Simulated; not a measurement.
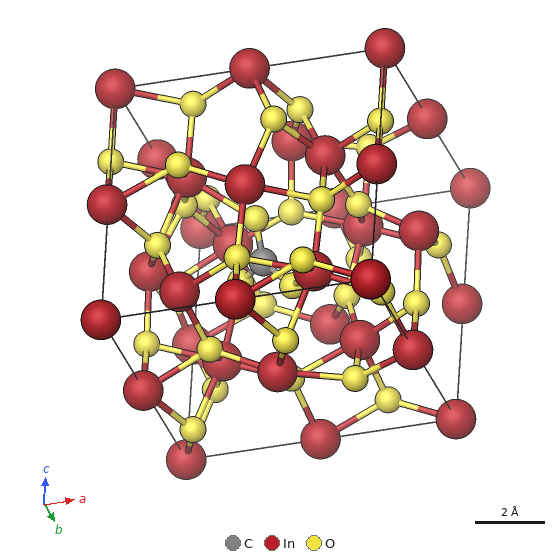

Crystal structure, ball-and-stick style, seen from a general direction. The edges of the supercell are marked. The host is In2O3, in a cell of 40 sites, and the cell carries a charge of +1.

Question: Which defect is modelled here, and what are its neighbours?

Answer: Carbon on an indium site (a substitutional impurity). It is bonded to three O in a trigonal planar arrangement at about 1.3 Å.

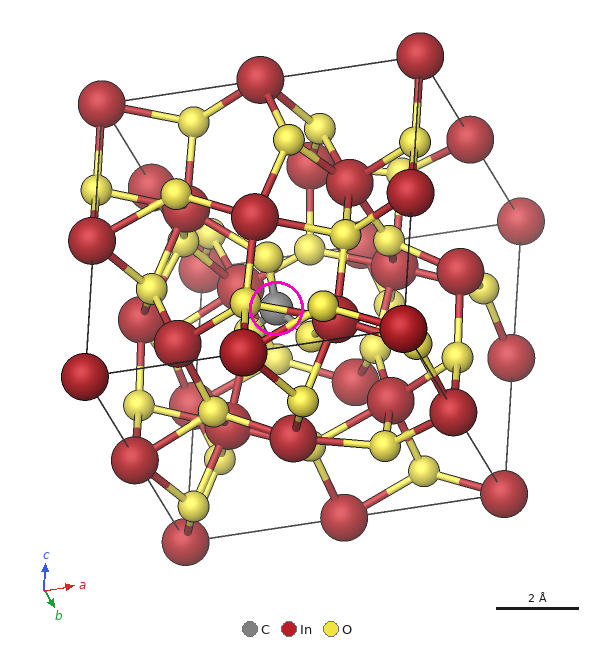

The same cell with a ring at the defect's site.

The atoms were relaxed in the host's cell with the program, DFT PBE, scalar-relativistic, plane waves, PAW.

The PBE relaxation behind this (40 atoms in its input) took 54 s of wall time on 8 threads of Arm Neoverse V1, with a peak memory of 1.4 GiB. The machine was shared with other jobs. The program was a development build.
